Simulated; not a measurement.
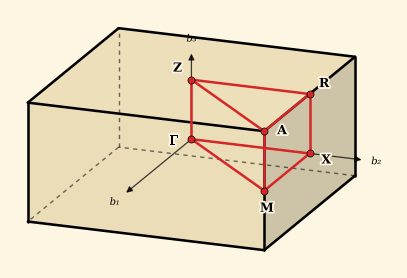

Crystal: BaZrN2, coordinates from a relaxation with DFT PBE, scalar-relativistic, plane waves, PAW. The figure shows the first Brillouin zone with its special points and a band path. Symmetry computed with spglib at a tolerance of 0.002 Å; standard conventional cell.

Labels and path follow the convention of Hinuma et al. (2017), as computed by seekpath; the arrows show the directions of the reciprocal primitive vectors b₁, b₂, b₃.

Q: Name the Bravais lattice of the crystal.

A: A primitive tetragonal lattice (tP; extended symbol tP1). The zone is a parallelepiped in its combinatorial type: 6 faces (6 with 4 edges), 12 edges, 8 vertices.

Q: Write the standard path through the labelled points.

A: Γ–X–M–Γ–Z–R–A–Z | X–R | M–A

Time and hardware: the PBE cell relaxation behind this (8 atoms in its input) took 39 s on one thread of AMD EPYC 9R45 (Zen 5). The host was shared with other jobs. The program was a development build.
